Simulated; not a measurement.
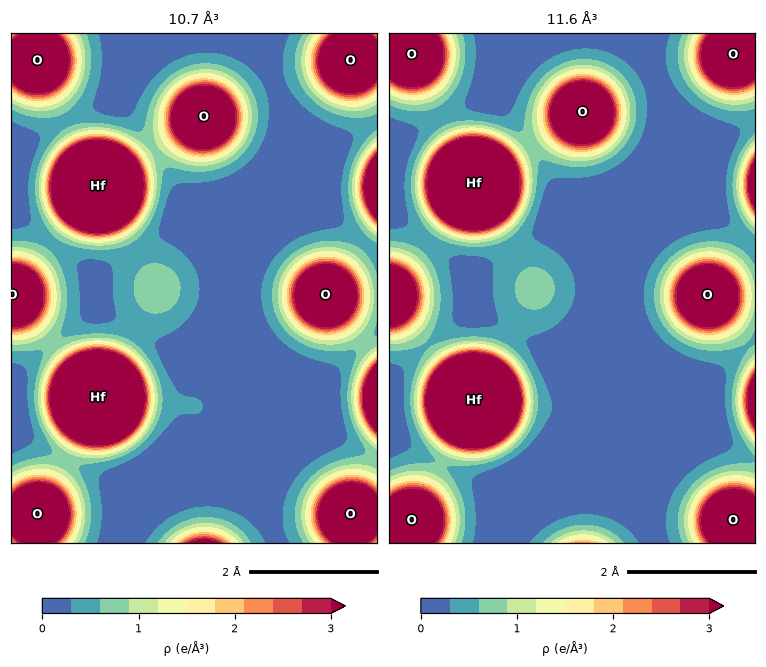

HfO₂. The valence charge density (pseudo) of cells scaled evenly to different volumes (given per atom above each panel), on the (101̄) plane of each (indices in the axes of the cell below), at one length scale and on one colour scale.

A structure from a database of computed crystals, not necessarily the ambient phase.

Method: Kohn-Sham DFT of a periodic cell, BLYP with D3(BJ), built-in PAW.

Core electrons are frozen (PAW), and the valence fields are smoothed inside the atomic spheres.

The largest cell:

```
CELL_PARAMETERS angstrom
5.32183 0.00000 0.00000
0.00000 5.10292 0.00000
0.00000 0.00000 5.13139
ATOMIC_POSITIONS crystal
Hf 0.96699 0.73252 0.74144
Hf 0.53301 0.73252 0.24144
Hf 0.46699 0.26748 0.74144
Hf 0.03301 0.26748 0.24144
O 0.63213 0.92865 0.87927
O 0.86787 0.92865 0.37927
O 0.23395 0.53988 0.49229
O 0.26605 0.53988 0.99229
O 0.76605 0.46012 0.99229
O 0.73395 0.46012 0.49229
O 0.13213 0.07135 0.87927
O 0.36787 0.07135 0.37927
```

| volume (Å³/atom) | Hf–O contact in the plane (Å) | ρ at its midpoint (e/Å³) | pressure (GPa) | gap on the mesh (eV) | 
| --- | --- | --- | --- | --- |
| 10.74 | 2.011 | 0.937 | 14.1 | 4.60 | 
| 11.17 | 2.038 | ? | ? | ? | 
| 11.61 | 2.064 | 0.813 | −6.2 | 4.31 | 

Estimate the missing row, and compare with the calculation.

Answer. Over the known rows ln ρ falls by 2.68 per Å of Hf–O distance (the line through the two), which gives 0.872 e/Å³ at 2.038 Å; the calculation gives 0.872 e/Å³. For the pressure, a straight line in volume between the neighbouring rows gives 4.1 GPa; the calculation gives 2.9, lower because pressure rises ever faster on compression. For the gap on the mesh, a straight line in volume between the neighbouring rows gives 4.46 eV; the calculation gives 4.45.

Time and hardware: 3 timed runs behind this (BLYP+D3(BJ) single point; inputs of 12 atoms) needed 38 to 48 s of wall time each, on 2 threads of Arm Neoverse V1. Launch command: `dft run input.yaml --threads 2 --pin off --max-ram 5120MiB --backend cpu --events-out ev --progress --plain --runs-dir out`. The hosts were shared, so the times are rough. The program was a development build.
